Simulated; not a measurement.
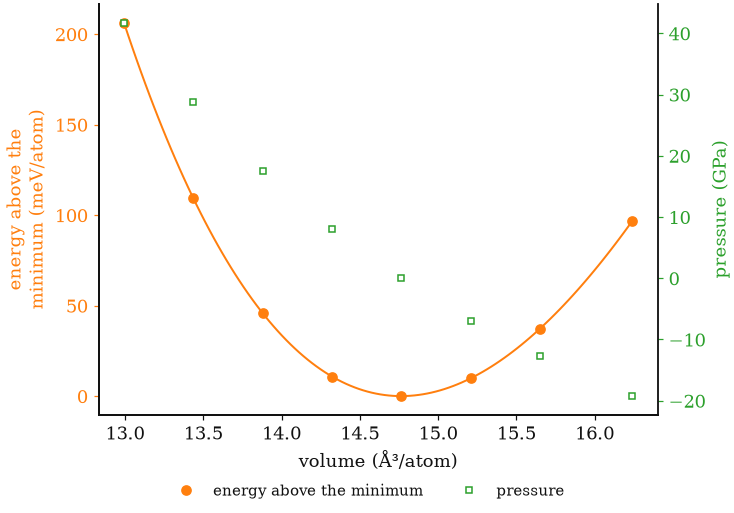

Plotted: energy above the minimum and pressure against volume for SiMo₃, space group Pm-3n (No. 223).

Cell as given: a = 4.906 Å, b = 4.906 Å, c = 4.906 Å, α = 90.00°, β = 90.00°, γ = 90.00°; 8 atoms.

Method: third-order Birch-Murnaghan fit to density functional energies at scaled volumes of the given relaxed cell, shape and atoms relaxed at each volume (as far as symmetry leaves them free); energies count from the fitted minimum; plane waves with PAW datasets, Γ-centred k mesh. Level: PBE, no spin polarisation.

- wave cutoff: 420 eV
- k mesh: 8×8×8
- occupations: Gaussian
- smearing width: 0.1 eV

What equilibrium volume and bulk modulus follow from the curve?

A third-order Birch–Murnaghan fit gives V0 = 14.76 Å³/atom, B0 = 248 GPa and B′ = 4.3.

How does the pressure vary with volume?

It falls from 41.75 GPa at volume 12.993 Å³/atom to −19.25 GPa at 16.241 Å³/atom, and changes sign near 14.76 Å³/atom.

Is there a gap?

No, the levels on the k mesh show a metal at every point.

Wall time of the runs with 8 atoms in the input, where recorded: PBE single point (7 runs), 2.2 to 3.7 s each on 2 threads of Intel Xeon 6975P-C (Granite Rapids); PBE cell relaxation, 84 s on 2 threads of AMD EPYC (Zen 3). This isn't a like-for-like benchmark. The hosts were shared, and the program was a development build.
